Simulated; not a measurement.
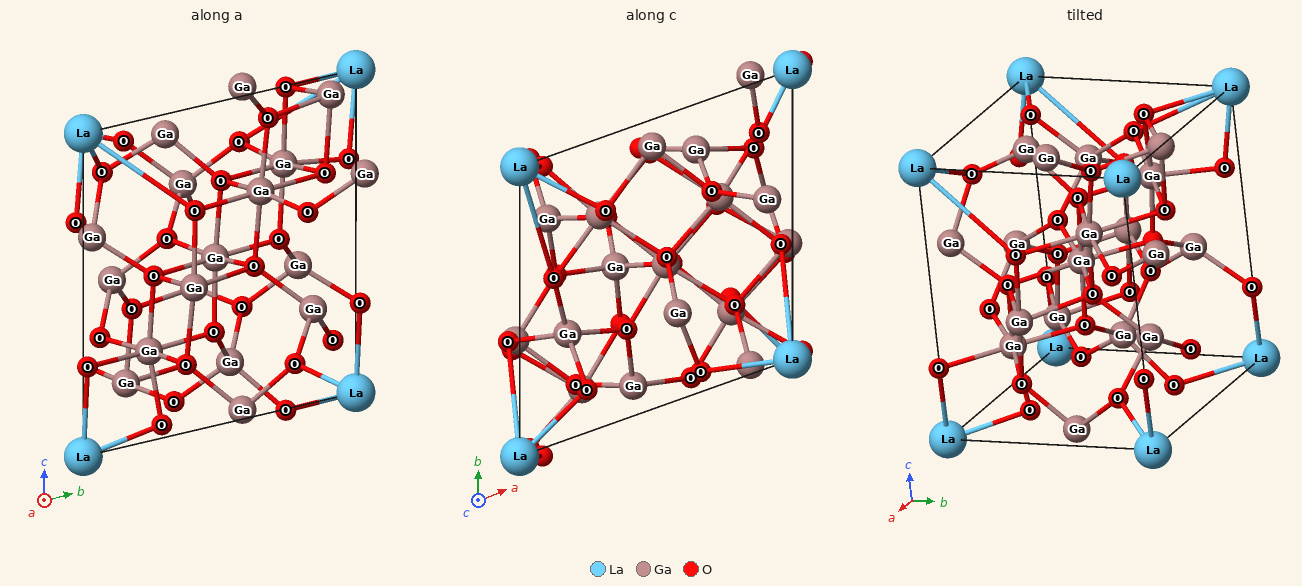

This ball-and-stick model is shown along the a axis, along the c axis and slightly off an axis. The wireframe shows the simulation cell. Cell: a = 7.541 Å, b = 7.654 Å, c = 8.421 Å, α = 72.48°, β = 75.38°, γ = 67.31°.

Notes on the structure:

- This is LaGa15O24.
- The space group is P1: only translations remain.
- One cell contains 1 La, 15 Ga, 24 O, 40 atoms in all.

The cell started as a structure listed in the Materials Project, repeated into a supercell with a point defect put in. The atoms were relaxed in a fixed cell with DFT PBEsol, scalar-relativistic, plane waves, PAW.

Time and hardware: the PBEsol relaxation behind this (40 atoms in its input) took 56 s of wall time on 8 threads of Arm Neoverse V2, with a peak memory of 2 GiB. The host was shared, so the time is rough. The program was a development build.
